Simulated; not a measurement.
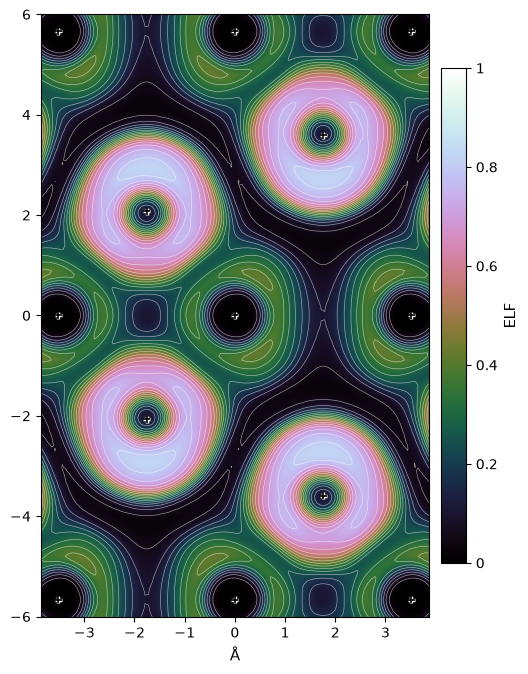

The ELF on a plane through atoms (crosses mark nuclei in the plane).

Level of theory: DFT PBE+D3(BJ), scalar-relativistic, plane waves, PAW.

Candidates:
A. TlSe, a = 8.01 Å, b = 8.01 Å, c = 7.04 Å, α = 90.00°, β = 90.00°, γ = 90.00°. Space group I4/mcm.
B. ZrSe₃, a = 5.35 Å, b = 3.72 Å, c = 9.34 Å, α = 90.00°, β = 97.21°, γ = 90.00°. Space group P2₁/m.

Question: Which candidate gave the map?

Answer: Candidate A: TlSe on the (11̄0) plane of the conventional cell, which holds Tl and Se. Tl–Se (2.72 Å): the ELF is about 0.40 at the midpoint and 0.25 at its lowest between the atoms.

Of two timed runs behind this (PBE+D3(BJ) cell relaxation), the shorter took 27 s of wall time and the longer 2.4 min, on 4 threads of Arm Neoverse V1 (where recorded). Some shared hosts; development build.
